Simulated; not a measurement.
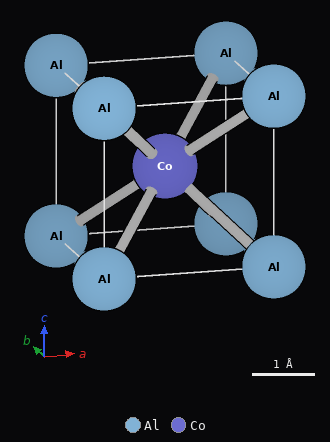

**Figure 1.** The structure (ball-and-stick view of the cell of the calculation, seen slightly off an axis). Near neighbours in the crystal (not all of them lie inside the picture): Al has 8 Co at 2.47 Å; Co has 8 Al at 2.47 Å.

AlCo: band-structure calculation

System: AlCo (Pm-3m, 2 atoms in the cell).
Method: DFT PBE, scalar-relativistic, plane waves, PAW, no spin polarisation.

The structure derives from a Materials Project entry. Figures and captions count atoms from 1; the log counts them from 0 in places.

The program's output:
```
Warning: checkpoint.read: spin treatment differs: saved collinear, current unpolarized; the saved charge density seeds this run and the saved magnetisation is not carried: this deck is unpolarised; the saved density holds an absolute magnetisation of 1.7e-7 μB; saved orbitals and DFT+U occupations are not carried; the saved PAW projector densities are carried summed over spin
scf.n_extra_bands = 6 over 10 filled bands (N_el = 20.0): the run solves 16 bands
Engine: dft, aarch64-unknown-linux-gnu
Pseudopotentials: kind: paw
Pseudopotential: Al, paw, valence charge 3, recommended cutoff 420 eV (normal), Al.paw
Pseudopotential: Co, paw, valence charge 17, recommended cutoff 420 eV (normal), Co.paw
Functional definition: PBE
  parameter kappa = 0.804
  parameter beta = 0.06672455060314922
  exchange = pbe_x(kappa = kappa, mu = beta*pi^2/3)
  correlation = pbe_c(beta = beta)
Crystal: 2 atoms, lattice volume = 23.196 Å³
Basis set: ecut = 420 eV, 461 PW (Γ), exchange–correlation on 40×40×40 points (8 copies of the dense FFT grid, shifted against one another)
Bands: 16, of which v1, the nominal top of the filled ones, is band 10 counted from 1 (9 counted from 0)
Symmetry: 48 space group operations
Space group: Pm-3m (ITA 221), of the structure as read, at distance tolerance 2.9e-5 Å
k-points: 120 of 2744
Non-local potential: Al, projectors of the file, l = 0: 2, l = 1: 2, l = 2: 1
Non-local potential: Co, projectors of the file, l = 0: 3, l = 1: 2, l = 2: 3, l = 3: 1
PAW form: soft (Blöchl's): semilocal exchange-correlation on the pseudo side does not see the compensation charge
PAW one-centre angular grid: Al, 110 points (default); XC on 64 Gauss nodes
PAW one-centre angular grid: Co, 590 points (default); XC on 64 Gauss nodes
Initial density: read from a saved state, or passed on in memory by an earlier SCF of this step, an earlier step, the calling program or the single point that the run made first
Initial wavefunctions: pseudopotential atomic-orbital guess
Functional: x = pbe(κ = 0.804, μ = 0.2195149727645171), c = pbe(β = 0.06672455060314922)
iter 1 solved again at ethr=6.42e-9 eV; its pass at ethr=3.10e-3 eV (dr2=1.28e-6 eV) is discarded
SCF iter   1: F=—  HF=-5664.840763 eV  |F-HF|=—  |Δ(HF+E_count)|=         —  Δρ=6.08e-6  dr2=7.26e-9  ethr=6.42e-9  ⟨swp⟩=3.5  Hψ=14449  notcnv=0
preconditioner: auto → none  [metal: Δε(μ)=0.054 eV  Ē_g=10.604 eV  σ=0.100 eV  W_gap=0.28  n_scr=6 (ndim 8)  ℏωp=26.7 eV  f_vac=0.000  D(μ)=0.73/eV (n_scr^D=6)]
iter 2 did not close the SCF: its close was put off for the readings that it lacked (scf_convergence_deferred on its scf_iter line)
SCF iter   2: F=-5664.840821 eV  HF=-5664.840821 eV  |F-HF|=1.79e-9  |Δ(HF+E_count)|=   5.87e-5  Δρ=3.51e-6  dr2=2.26e-9  ethr=3.63e-11  ⟨swp⟩=2.1  Hψ=3169  notcnv=0
iter 3 did not close the SCF: its close was put off for the readings that it lacked (scf_convergence_deferred on its scf_iter line)
SCF iter   3: F=-5664.840821 eV  HF=-5664.840821 eV  |F-HF|=6.56e-10  |Δ(HF+E_count)|=  1.16e-10  Δρ=2.11e-6  dr2=8.52e-10  ethr=1.13e-11  ⟨swp⟩=1.0  Hψ=1920  notcnv=0
iter 4 did not close the SCF: its close was put off for the readings that it lacked (scf_convergence_deferred on its scf_iter line)
SCF iter   4: F=-5664.840821 eV  HF=-5664.840821 eV  |F-HF|=4.09e-11  |Δ(HF+E_count)|=  6.18e-11  Δρ=5.49e-7  dr2=6.56e-11  ethr=4.26e-12  ⟨swp⟩=1.0  Hψ=1920  notcnv=0
iter 5 did not close the SCF: its close was put off for the readings that it lacked (scf_convergence_deferred on its scf_iter line)
SCF iter   5: F=-5664.840821 eV  HF=-5664.840821 eV  |F-HF|=1.18e-10  |Δ(HF+E_count)|=  8.19e-12  Δρ=9.01e-7  dr2=1.59e-10  ethr=1.00e-12  ⟨swp⟩=1.0  Hψ=1920  notcnv=0
SCF iter   6: F=-5664.840821 eV  HF=-5664.840821 eV  |F-HF|=6.82e-11  |Δ(HF+E_count)|=  4.55e-12  Δρ=6.90e-7  dr2=9.34e-11  ethr=1.00e-12  ⟨swp⟩=1.1  Hψ=4380  notcnv=0
SCF 1 converged in 6 iterations: F = -5664.840821 eV  dr2 = 9.34e-11
  greatest PAW one-centre occupation: 1.000 electrons in one spin orbital (limit 2), on the Co atom at site 1 (counted from 0), in its partial waves of l = 1
NSCF: frozen V_eff on 86 k-points
NSCF: frozen V_eff on 286 k-points
SCF converged after 6 iterations
Free energy (F): -5664.840821 eV
Harris-Foulkes:  -5664.840821 eV  (|F-HF|=6.82e-11)
Internal energy: -5664.837153 eV  (E = F + TS)
E sigma→0 (E₀):  -5664.838987 eV
Entropy (-TS):   -0.003669 eV (-1.834 meV/atom)
Fermi energy:    14.470497 eV
--- Per-component energies (eV) ---
  E_band       = -284.618825
  E_kinetic    = 483.223567
  E_local      = -3674.747943  (includes V_loc(G=0)·N_el)
  E_nonlocal   = 466.470312
  E_hartree    = 1587.194664
  E_xc         = -200.732041
  E_vxc        = -236.794190  (∫ρ·V_xc dr)
  E_paw        = -1985.182889  (= ΣΔE_a)
  E_vpaw       = -497.159228  (= ΣTr[D̂ρ^β])
  E_aug_tail   = 0.000059  (compensation charges beyond the density's cutoff)
  E_ewald      = -2341.062881
  E_smearing   = -0.003669  (= −TS)
  E_closure    = 0.000000  (closes the sum)
  Σ components = -5664.840821   (vs F -5664.840821, Δ=0.00e0)
--- Forces (eV/Å), atoms counted from 1 ---
  atom   1  Al    -0.00000000     0.00000000     0.00000000
  atom   2  Co     0.00000000     0.00000000    -0.00000000
  max |Σ_I F_I| component: 2.10e-29 eV/Å
--- Stress (GPa, compression-positive) ---
        0.000875       0.000000       0.000000
        0.000000       0.000875       0.000000
        0.000000       0.000000       0.000875
  P = ⅓ Tr σ = 0.0009 GPa (0.009 kbar)
--- Band table (eV; the first three rows and the last of 120) ---
  k-point 0: bands = ["-80.2821", "-43.5754", "-43.5754", "-43.5754", "3.3635", "11.4876", "11.4876", "13.6178", "13.6178", "13.6178", "20.3787", "20.3787", "20.3787", "23.1399", "23.1399", "29.5243"]
  k-point 1: bands = ["-80.2820", "-43.5775", "-43.5752", "-43.5752", "3.4602", "11.4777", "11.5146", "13.5652", "13.5652", "13.6234", "19.4626", "20.5137", "20.5137", "23.1266", "23.9828", "29.8372"]
  k-point 2: bands = ["-80.2815", "-43.5833", "-43.5747", "-43.5747", "3.7486", "11.4197", "11.5914", "13.4244", "13.4244", "13.6389", "17.9360", "20.9023", "20.9023", "23.0874", "25.2637", "30.8187"]
  k-point 119: bands = ["-80.2731", "-43.6094", "-43.6094", "-43.6094", "10.5090", "10.5090", "10.5090", "14.2619", "14.2619", "16.7876", "16.7876", "16.7876", "18.5384", "19.7778", "19.7778", "19.7778"]
--- Löwdin populations: 2 sites ---
  site symbol       q [e]
     0     Al      3.1995
     1     Co     16.6194
  spilling = 0.009058 (of n_electrons = 20.000000)
--- Bader charges: 2 sites ---
  site symbol  charge [e]  shift [e]
     0     Al      1.8354     0.0001
     1     Co     -1.8354     0.0001
  estimated error of the sums over rays = 6.1e-4 e
```

File bader_charges.tsv:
```
# site	symbol	x_ang	y_ang	z_ang	partial_charge_e	electrons	volume_ang3	relative_density_drop	shared_charge_e	partial_wave_shift_e
# quadrature_error_electrons = 6.1e-4
0	Al	0.0000	0.0000	0.0000	1.83537	11.16463	5.71	-	1.83537	0.00014
1	Co	1.4260	1.4260	1.4260	-1.83537	28.83537	17.48	-	-1.83537	0.00014
```

File populations.tsv:
```
# site	symbol	l	j	q
# orbitals = lowdin
# n_electrons = 20.000000
# spilling = 0.009058
0	Al	0_3S	-	0.869787
0	Al	1_3P	-	2.329671
1	Co	0_3S	-	1.958616
1	Co	0_4S	-	0.498098
1	Co	1_3P	-	5.990721
1	Co	2_3D	-	8.171952
```

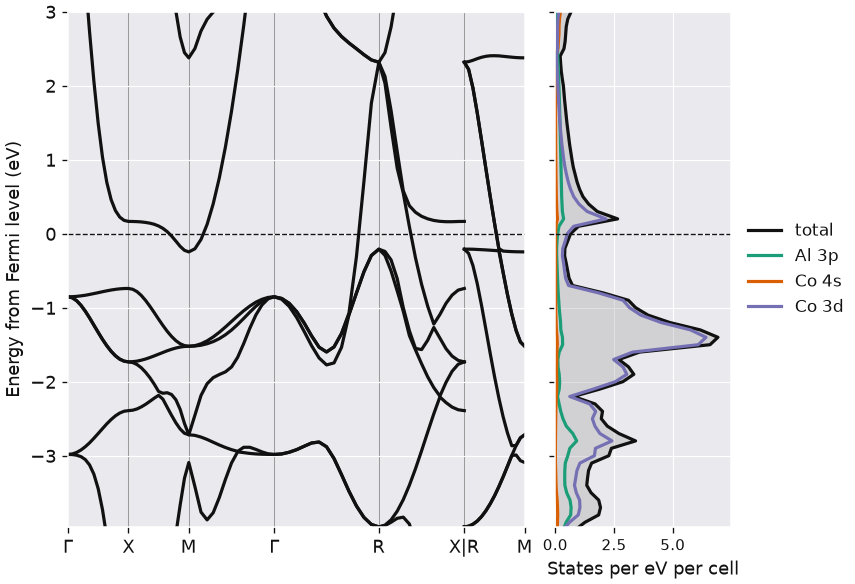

**Figure 2.** Band structure along Γ–X–M–Γ–R–X|R–M and density of states (projected on Löwdin-orthogonalised atomic shells), with energies from the Fermi level. Bands cross the Fermi level: a metal at this level of theory.

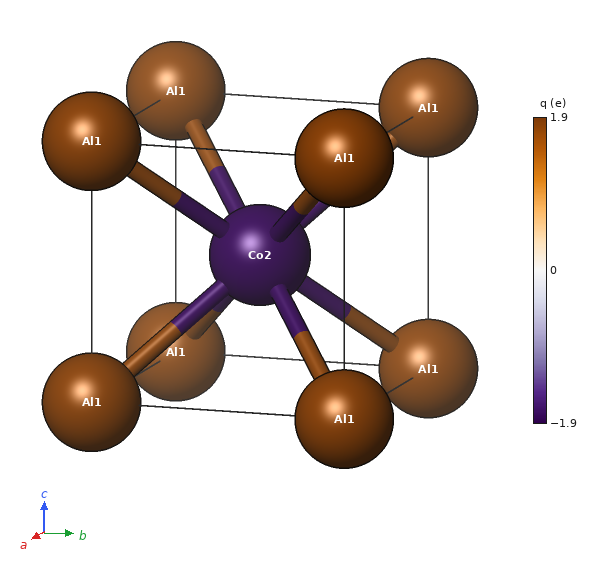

**Figure 3.** Bader charges, as the colour of each atom (ball-and-stick view of the cell of the calculation, seen slightly off an axis; atoms are numbered from 1 in the order of the input). By element: Al +1.84 and Co −1.84 e.

The run was set up as follows.

Input file:
```yaml
crystal:
  lattice:
    - [2.8519024094, 0.0, 0.0]
    - [0.0, 2.8519024094, 0.0]
    - [0.0, 0.0, 2.8519024094]
  atoms:
    - { symbol: Al, position: [0.0, 0.0, 0.0] }
    - { symbol: Co, position: [0.5, 0.5, 0.5] }
basis:
  ecutwfc: 420
kpoints:
  mp_grid: { grid: [14, 14, 14] }
  band_path:
    path:
      - [[0.0, 0.0, 0.0], [0.0, 0.5, 0.0], [0.5, 0.5, 0.0], [0.0, 0.0, 0.0], [0.5, 0.5, 0.5], [0.0, 0.5, 0.0]]
      - [[0.5, 0.5, 0.5], [0.5, 0.5, 0.0]]
    npoints: 14
hamiltonian:
  xc: pbe
scf:
  occupations: { method: gaussian, width: 0.1 }
  n_extra_bands: 6
output:
  forces: true
  stress: true
  eigenvalues: true
  populations: true
  dos: { projected: true, de: 0.02, nscf_kmesh: { grid: [21, 21, 21] } }
  bader: true
checkpoint:
  read: start.run
  write: ck
  compress: false
  write_wavefunctions: false
  write_every: 100000
```

Run as:
```bash
dft run input.yaml --threads 1 --pin off --max-ram 2560MiB --backend cpu --events-out ev --progress --plain --runs-dir out
```

Summary:

| quantity | value |
| --- | --- |
| outcome | converged |
| space group (tolerance 0.01 Å) | Pm-3m (221) |
| electrons treated | 20 |
| free energy | −5664.8408 eV |
| Fermi energy | 14.470 eV |
| gap on the k-point mesh | none (metallic) |
| pressure | 0.00 GPa |
| largest force (length of the vector) | under 0.001 eV/Å |
| hardware | 1 thread of an Arm (aarch64) CPU, shared host |
| wall time | 23 s |
| peak memory | 0.34 GiB |

Notes:

The run has no spin polarisation, so a magnetic state may lie lower.
